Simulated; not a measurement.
ZnSe: single-point calculation

ZnSe (32 atoms in the cell), computed with DFT, PBE, plane waves, PAW, no spin polarisation.

The structure derives from a Materials Project entry. It belongs to a series of runs on one base structure; here: the perfect crystal in a cell of 32 atoms.

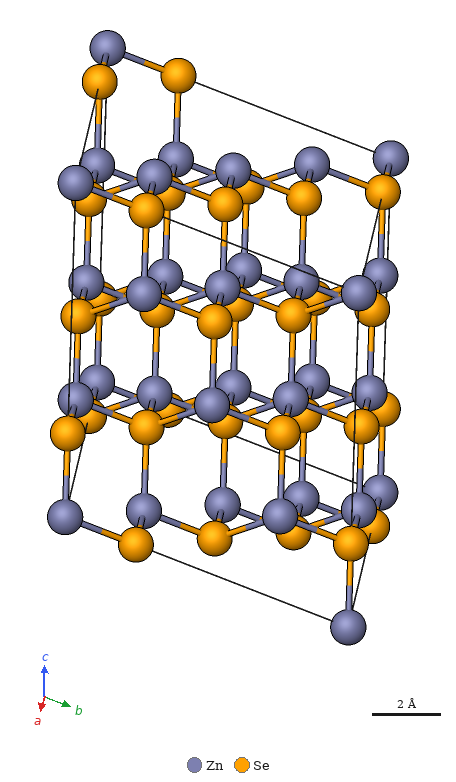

Fig. 1: The structure as given in the input (ball-and-stick view of the cell of the calculation, seen at an oblique angle). Near neighbours in the crystal (not all of them lie inside the picture): Zn has 4 Se at 2.48 Å; Se has 4 Zn at 2.48 Å.

Results in brief

```tsv
quantity	value
outcome	converged
space group (tolerance 0.01 Å)	F-43m (216)
electrons treated	448
free energy	−140632.6140 eV
Fermi energy	7.413 eV
gap on the k-point mesh	2.97 eV
pressure	0.05 GPa
largest force (length of the vector)	under 0.001 eV/Å
hardware	4 threads of AMD EPYC (Zen 3), 189 GiB of memory available, shared host
wall time	51 s (CPU time 1.9 min)
peak memory	2.2 GiB
```

Remarks

Settings noted for this run: the perfect crystal in a cell of 32 atoms. These settings are looser than, or depart from, a standard set-up, so the numbers are not reference values for this system.

Input
```yaml
crystal:
  lattice:
    - [5.7317611782, 5.7317611782, 5.7317611782]
    - [5.7317611782, -5.7317611782, -5.7317611782]
    - [-5.7317611782, 5.7317611782, -5.7317611782]
  atoms:
    - { symbol: Zn, position: [0.25, 0.5, 0.25] }
    - { symbol: Zn, position: [0.5, 0.5, 0.0] }
    - { symbol: Zn, position: [0.25, 0.25, 0.5] }
    - { symbol: Zn, position: [0.75, 0.5, 0.75] }
    - { symbol: Zn, position: [0.5, 0.25, 0.25] }
    - { symbol: Zn, position: [0.0, 0.5, 0.5] }
    - { symbol: Zn, position: [0.75, 0.25, 0.0] }
    - { symbol: Zn, position: [0.25, 0.0, 0.75] }
    - { symbol: Zn, position: [0.5, 0.0, 0.5] }
    - { symbol: Zn, position: [0.0, 0.25, 0.75] }
    - { symbol: Zn, position: [0.25, 0.75, 0.0] }
    - { symbol: Zn, position: [0.75, 0.0, 0.25] }
    - { symbol: Zn, position: [0.0, 0.0, 0.0] }
    - { symbol: Zn, position: [0.5, 0.75, 0.75] }
    - { symbol: Zn, position: [0.75, 0.75, 0.5] }
    - { symbol: Zn, position: [0.0, 0.75, 0.25] }
    - { symbol: Se, position: [0.25, 0.75, 0.25] }
    - { symbol: Se, position: [0.5, 0.75, 0.0] }
    - { symbol: Se, position: [0.25, 0.5, 0.5] }
    - { symbol: Se, position: [0.75, 0.75, 0.75] }
    - { symbol: Se, position: [0.5, 0.5, 0.25] }
    - { symbol: Se, position: [0.0, 0.75, 0.5] }
    - { symbol: Se, position: [0.75, 0.5, 0.0] }
    - { symbol: Se, position: [0.25, 0.25, 0.75] }
    - { symbol: Se, position: [0.5, 0.25, 0.5] }
    - { symbol: Se, position: [0.0, 0.5, 0.75] }
    - { symbol: Se, position: [0.25, 0.0, 0.0] }
    - { symbol: Se, position: [0.75, 0.25, 0.25] }
    - { symbol: Se, position: [0.0, 0.25, 0.0] }
    - { symbol: Se, position: [0.5, 0.0, 0.75] }
    - { symbol: Se, position: [0.75, 0.0, 0.5] }
    - { symbol: Se, position: [0.0, 0.0, 0.25] }
basis:
  ecutwfc: 420
  xc_grid: 2
kpoints:
  mp_grid: { grid: [2, 2, 2], shift: [0.5, 0.5, 0.5] }
hamiltonian:
  xc: pbe
scf:
  occupations: { method: gaussian, width: 0.01 }
output:
  forces: true
  stress: true
  eigenvalues: true
```

Run as:
```bash
dft run input.yaml --threads 4 --pin off --max-ram 8192MiB --backend cpu --events-out ev --progress --plain --runs-dir out
```

What the program printed
```
Engine: dft, x86_64-unknown-linux-gnu
Pseudopotentials: kind: paw
Pseudopotential: Zn, paw, valence charge 12, recommended cutoff 420 eV (normal), Zn.paw
Pseudopotential: Se, paw, valence charge 16, recommended cutoff 420 eV (normal), Se.paw
Functional definition: PBE
  parameter kappa = 0.804
  parameter beta = 0.06672455060314922
  exchange = pbe_x(kappa = kappa, mu = beta*pi^2/3)
  correlation = pbe_c(beta = beta)
Crystal: 32 atoms, lattice volume = 753.224 Å³
Basis set: ecut = 420 eV, 14771 PW (Γ), exchange–correlation on 144×144×144 points (8 copies of the dense FFT grid, shifted against one another)
Bands: 269, of which v1, the nominal top of the filled ones, is band 224 counted from 1 (223 counted from 0)
Symmetry: 384 space group operations
Space group: F-43m (ITA 216), of the structure as read, at distance tolerance 9.1e-5 Å
k-points: 2 of 8 (time reversal used)
Non-local potential: Zn, projectors of the file, l = 0: 2, l = 1: 2, l = 2: 3, l = 3: 1
Non-local potential: Se, projectors of the file, l = 0: 2, l = 1: 2, l = 2: 3, l = 3: 1
PAW form: soft (Blöchl's): semilocal exchange-correlation on the pseudo side does not see the compensation charge
PAW one-centre angular grid: Zn, 590 points (default); XC on 64 Gauss nodes
PAW one-centre angular grid: Se, 590 points (default); XC on 64 Gauss nodes
Initial density: superposition of atomic densities (neutral atoms: chi_scale 0, normalization atom), corrected by the library's trained network
Initial wavefunctions: pseudopotential atomic-orbital guess
Functional: x = pbe(κ = 0.804, μ = 0.2195149727645171), c = pbe(β = 0.06672455060314922)
SCF iter   1: F=—  HF=-140632.616284 eV  |F-HF|=—  |Δ(HF+E_count)|=         —  Δρ=8.77e-4  dr2=9.88e-3  ethr=1.77e-3  ⟨swp⟩=6.0  Hψ=2028  notcnv=0  defer=13
preconditioner: auto → Resta (q_TF=auto, 2.502 Å⁻¹)  ε∞=5.5  [insulator: Δε(μ)=2.971 eV  Ē_g=10.805 eV  σ=0.010 eV  W_gap=1.00  n_scr=200 (ndim 8)  ℏωp=23.0 eV  f_vac=0.130  D(μ)=0.00/eV (n_scr^D=0)  ε∞_Penn≈5.5]
SCF iter   2: F=—  HF=-140632.613849 eV  |F-HF|=—  |Δ(HF+E_count)|=   2.43e-3  Δρ=4.73e-4  dr2=2.46e-3  ethr=2.20e-6  ⟨swp⟩=2.0  Hψ=810  notcnv=0  defer=80
SCF iter   3: F=—  HF=-140632.614124 eV  |F-HF|=—  |Δ(HF+E_count)|=   2.75e-4  Δρ=2.34e-4  dr2=3.46e-4  ethr=5.49e-7  ⟨swp⟩=2.0  Hψ=755  notcnv=0  defer=62
automatic band count: iteration 3 solves 260 bands in place of 269: the levels show a gap, and the empty bands left out lie too high to hold charge; the band table lists the bands solved (type scf.n_extra_bands for more)
SCF iter   4: F=—  HF=-140632.614076 eV  |F-HF|=—  |Δ(HF+E_count)|=   4.81e-5  Δρ=9.20e-5  dr2=6.93e-5  ethr=7.71e-8  ⟨swp⟩=2.0  Hψ=741  notcnv=0  defer=62
SCF iter   5: F=—  HF=-140632.613995 eV  |F-HF|=—  |Δ(HF+E_count)|=   8.03e-5  Δρ=3.98e-5  dr2=1.51e-5  ethr=1.55e-8  ⟨swp⟩=2.0  Hψ=746  notcnv=0  defer=62
SCF iter   6: F=—  HF=-140632.614023 eV  |F-HF|=—  |Δ(HF+E_count)|=   2.78e-5  Δρ=1.12e-5  dr2=9.25e-7  ethr=3.38e-9  ⟨swp⟩=2.0  Hψ=746  notcnv=0  defer=62
SCF iter   7: F=-140632.614025 eV  HF=-140632.614025 eV  |F-HF|=7.33e-8  |Δ(HF+E_count)|=   2.03e-6  Δρ=2.83e-6  dr2=4.63e-8  ethr=2.23e-11  ⟨swp⟩=7.5  Hψ=2206  notcnv=0
SCF 1 converged in 7 iterations: F = -140632.614025 eV  dr2 = 4.63e-8
  greatest PAW one-centre occupation: 1.000 electrons in one spin orbital (limit 2), on the Se atom at site 31 (counted from 0), in its partial waves of l = 2
```

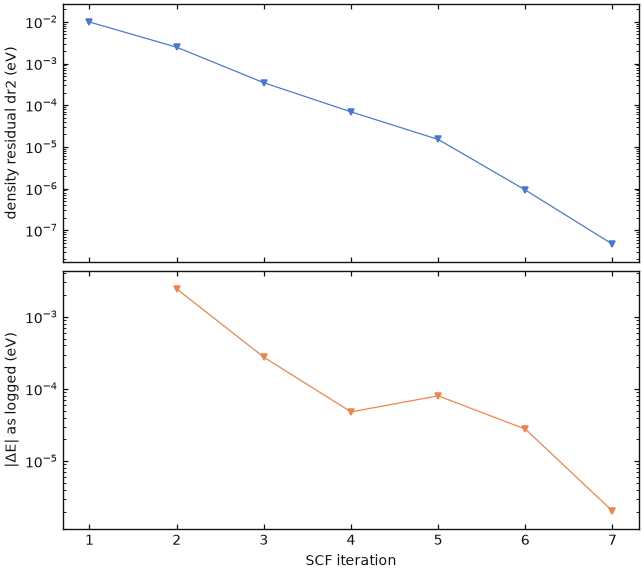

Fig. 2: Convergence of the self-consistent field: density residual dr2 and size of the energy change against the SCF iteration. The residual falls at every step.

```
SCF converged after 7 iterations
Free energy (F): -140632.614025 eV
Harris-Foulkes:  -140632.614025 eV  (|F-HF|=7.33e-8)
Internal energy: -140632.614025 eV  (E = F + TS)
E sigma→0 (E₀):  -140632.614025 eV
Fermi energy:    7.413243 eV
--- Per-component energies (eV) ---
  E_band       = -6265.711893
  E_kinetic    = 3989.491778
  E_local      = -71063.471256  (includes V_loc(G=0)·N_el)
  E_nonlocal   = 298.800707
  E_hartree    = 32882.937888
  E_xc         = -3856.618284
  E_vxc        = -2394.670042  (∫ρ·V_xc dr)
  E_paw        = -59835.984932  (= ΣΔE_a)
  E_vpaw       = -2861.709176  (= ΣTr[D̂ρ^β])
  E_aug_tail   = -0.014960  (compensation charges beyond the density's cutoff)
  E_ewald      = -43047.754967
  E_smearing   = -0.000000  (= −TS)
  E_closure    = -0.000000  (closes the sum)
  Σ components = -140632.614025   (vs F -140632.614025, Δ=0.00e0)
--- Forces (eV/Å), atoms counted from 1 ---
  atom   1  Zn    -0.00000000     0.00000000     0.00000000
  atom   2  Zn     0.00000000    -0.00000000     0.00000000
  atom   3  Zn    -0.00000000     0.00000000    -0.00000000
  atom   4  Zn    -0.00000000    -0.00000000     0.00000000
  atom   5  Zn     0.00000000    -0.00000000     0.00000000
  atom   6  Zn    -0.00000000     0.00000000     0.00000000
  atom   7  Zn    -0.00000000    -0.00000000    -0.00000000
  atom   8  Zn    -0.00000000     0.00000000     0.00000000
  atom   9  Zn    -0.00000000    -0.00000000    -0.00000000
  atom  10  Zn    -0.00000000     0.00000000    -0.00000000
  atom  11  Zn    -0.00000000     0.00000000     0.00000000
  atom  12  Zn    -0.00000000    -0.00000000    -0.00000000
  atom  13  Zn    -0.00000000     0.00000000    -0.00000000
  atom  14  Zn     0.00000000    -0.00000000    -0.00000000
  atom  15  Zn    -0.00000000    -0.00000000    -0.00000000
  atom  16  Zn    -0.00000000     0.00000000    -0.00000000
  atom  17  Se    -0.00000000     0.00000000    -0.00000000
  atom  18  Se     0.00000000     0.00000000    -0.00000000
  atom  19  Se     0.00000000    -0.00000000    -0.00000000
  atom  20  Se    -0.00000000     0.00000000    -0.00000000
  atom  21  Se     0.00000000     0.00000000    -0.00000000
  atom  22  Se     0.00000000     0.00000000    -0.00000000
  atom  23  Se     0.00000000     0.00000000    -0.00000000
  atom  24  Se    -0.00000000     0.00000000    -0.00000000
  atom  25  Se     0.00000000    -0.00000000    -0.00000000
  atom  26  Se     0.00000000    -0.00000000    -0.00000000
  atom  27  Se    -0.00000000     0.00000000    -0.00000000
  atom  28  Se    -0.00000000    -0.00000000    -0.00000000
  atom  29  Se     0.00000000    -0.00000000    -0.00000000
  atom  30  Se     0.00000000     0.00000000    -0.00000000
  atom  31  Se    -0.00000000     0.00000000    -0.00000000
  atom  32  Se     0.00000000     0.00000000    -0.00000000
  max |Σ_I F_I| component: 4.70e-24 eV/Å
--- Stress (GPa, compression-positive) ---
        0.045632      -0.000000       0.000000
        0.000000       0.045632      -0.000000
       -0.000000      -0.000000       0.045632
  P = ⅓ Tr σ = 0.0456 GPa (0.456 kbar)
--- Band table (eV) ---
  k-point 0: bands = ["-40.4602", "-40.4602", "-40.4602", "-40.4602", "-40.4602", "-40.4602", "-40.4602", "-40.4602", "-40.4602", "-40.4602", "-40.4602", "-40.4602", "-40.4601", "-40.4601", "-40.4601", "-40.4601", "-40.4601", "-40.4601", "-40.4601", "-40.4601", "-40.4601", "-40.4601", "-40.4601", "-40.4601", "-40.4599", "-40.4599", "-40.4599", "-40.4599", "-40.4599", "-40.4599", "-40.4599", "-40.4599", "-40.4599", "-40.4599", "-40.4599", "-40.4599", "-40.4599", "-40.4599", "-40.4599", "-40.4599",
      "-40.4599", "-40.4599", "-40.4599", "-40.4599", "-40.4599", "-40.4599", "-40.4599", "-40.4599", "-40.4563", "-40.4563", "-40.4563", "-40.4563", "-40.4563", "-40.4563", "-40.4563", "-40.4563", "-40.4563", "-40.4563", "-40.4563", "-40.4563", "-40.4563", "-40.4563", "-40.4563", "-40.4563", "-40.4563", "-40.4563", "-40.4563", "-40.4563", "-40.4562", "-40.4562", "-40.4562", "-40.4562", "-40.4562", "-40.4562", "-40.4562", "-40.4562", "-40.4562", "-40.4562", "-40.4562", "-40.4562",
      "-6.3902", "-6.3902", "-6.3902", "-6.3902", "-5.8793", "-5.8793", "-5.8793", "-5.8793", "-5.8793", "-5.8793", "-5.8793", "-5.8793", "-5.8793", "-5.8793", "-5.8793", "-5.8793", "-0.0522", "-0.0522", "-0.0522", "-0.0522", "-0.0522", "-0.0522", "-0.0522", "-0.0522", "-0.0321", "-0.0321", "-0.0321", "-0.0321", "-0.0146", "-0.0146", "-0.0146", "-0.0146", "-0.0146", "-0.0146", "-0.0146", "-0.0146", "-0.0146", "-0.0146", "-0.0146", "-0.0146",
      "0.0574", "0.0574", "0.0574", "0.0574", "0.0574", "0.0574", "0.0574", "0.0574", "0.0574", "0.0574", "0.0574", "0.0574", "0.1534", "0.1534", "0.1534", "0.1534", "0.1534", "0.1534", "0.1534", "0.1534", "0.1534", "0.1534", "0.1534", "0.1534", "0.2422", "0.2422", "0.2422", "0.2422", "0.2422", "0.2422", "0.2422", "0.2422", "0.2668", "0.2668", "0.2668", "0.2668", "0.2668", "0.2668", "0.2668", "0.2668",
      "0.2668", "0.2668", "0.2668", "0.2668", "0.3759", "0.3759", "0.3759", "0.3759", "0.3759", "0.3759", "0.3759", "0.3759", "0.3759", "0.3759", "0.3759", "0.3759", "1.8814", "1.8814", "1.8814", "1.8814", "1.8814", "1.8814", "1.8814", "1.8814", "1.8814", "1.8814", "1.8814", "1.8814", "3.3642", "3.3642", "3.3642", "3.3642", "4.0041", "4.0041", "4.0041", "4.0041", "4.0041", "4.0041", "4.0041", "4.0041",
      "4.0041", "4.0041", "4.0041", "4.0041", "4.8216", "4.8216", "4.8216", "4.8216", "4.8216", "4.8216", "4.8216", "4.8216", "4.8216", "4.8216", "4.8216", "4.8216", "5.8745", "5.8745", "5.8745", "5.8745", "5.8745", "5.8745", "5.8745", "5.8745", "8.9827", "8.9827", "8.9827", "8.9827", "10.0658", "10.0658", "10.0658", "10.0658", "10.0658", "10.0658", "10.0658", "10.0658", "10.0658", "10.0658", "10.0658", "10.0658",
      "11.8426", "11.8426", "11.8426", "11.8426", "11.8426", "11.8426", "11.8426", "11.8426", "11.8426", "11.8426", "11.8426", "11.8426", "12.7529", "12.7529", "12.7529", "12.7529", "12.7529", "12.7529", "12.7529", "12.7529"]
  k-point 1: bands = ["-40.4603", "-40.4602", "-40.4602", "-40.4602", "-40.4602", "-40.4602", "-40.4602", "-40.4602", "-40.4601", "-40.4601", "-40.4601", "-40.4601", "-40.4601", "-40.4601", "-40.4601", "-40.4601", "-40.4601", "-40.4601", "-40.4600", "-40.4600", "-40.4600", "-40.4600", "-40.4600", "-40.4600", "-40.4600", "-40.4600", "-40.4600", "-40.4600", "-40.4600", "-40.4600", "-40.4600", "-40.4600", "-40.4600", "-40.4600", "-40.4600", "-40.4600", "-40.4600", "-40.4600", "-40.4599", "-40.4599",
      "-40.4599", "-40.4599", "-40.4599", "-40.4599", "-40.4599", "-40.4599", "-40.4598", "-40.4598", "-40.4563", "-40.4563", "-40.4563", "-40.4563", "-40.4563", "-40.4563", "-40.4563", "-40.4563", "-40.4563", "-40.4563", "-40.4563", "-40.4563", "-40.4563", "-40.4562", "-40.4562", "-40.4562", "-40.4562", "-40.4562", "-40.4562", "-40.4562", "-40.4562", "-40.4562", "-40.4562", "-40.4562", "-40.4562", "-40.4562", "-40.4562", "-40.4562", "-40.4562", "-40.4562", "-40.4562", "-40.4562",
      "-6.6023", "-6.2002", "-6.2002", "-6.2002", "-6.2002", "-6.0041", "-6.0041", "-6.0041", "-6.0041", "-5.9127", "-5.8223", "-5.8223", "-5.8223", "-5.8223", "-5.7454", "-5.7454", "-0.1039", "-0.0713", "-0.0713", "-0.0643", "-0.0516", "-0.0516", "-0.0516", "-0.0516", "-0.0149", "-0.0149", "-0.0131", "-0.0131", "-0.0131", "-0.0131", "-0.0052", "-0.0052", "-0.0052", "-0.0052", "-0.0037", "-0.0037", "-0.0037", "-0.0037", "0.0103", "0.0103",
      "0.0103", "0.0103", "0.0254", "0.0254", "0.0254", "0.0254", "0.0537", "0.0537", "0.0537", "0.0537", "0.0918", "0.0918", "0.1095", "0.1095", "0.1525", "0.1525", "0.2056", "0.2056", "0.2056", "0.2056", "0.2172", "0.2172", "0.2172", "0.2172", "0.2298", "0.2298", "0.2298", "0.2298", "0.2317", "0.2390", "0.2390", "0.2390", "0.2390", "0.2458", "0.2458", "0.2458", "0.2458", "0.2484", "0.2646", "0.2646",
      "0.2646", "0.2646", "0.2695", "0.2695", "0.2796", "0.2837", "0.3080", "0.3080", "0.3080", "0.3080", "0.4317", "0.4317", "0.4317", "0.4317", "0.4638", "0.4638", "1.7384", "1.7384", "1.7384", "1.7384", "1.7568", "1.7568", "1.8868", "1.8868", "1.8868", "1.8868", "2.2848", "3.0163", "3.0163", "3.0163", "3.0163", "3.4872", "3.4872", "3.4872", "3.4872", "3.9695", "3.9695", "4.0246", "4.0246", "4.5014",
      "4.5014", "4.6669", "4.6669", "4.6669", "4.6669", "4.6870", "4.6870", "4.6870", "4.6870", "4.7388", "4.7388", "4.7388", "4.7388", "5.0117", "5.4503", "5.4503", "5.4503", "5.4503", "5.4843", "5.4843", "5.4843", "5.4843", "5.9259", "5.9259", "8.9006", "9.6105", "9.6105", "9.6105", "9.6105", "9.6227", "10.0541", "10.2441", "10.2441", "10.3220", "10.3220", "10.3220", "10.3220", "10.5656", "10.5656", "10.9065",
      "10.9065", "10.9065", "10.9065", "11.2212", "11.2212", "11.2212", "11.2212", "11.4100", "12.2791", "12.2791", "12.2791", "12.2791", "12.3964", "12.3964", "12.3964", "12.3964", "12.7760", "12.7760", "13.0067", "13.0067"]
```
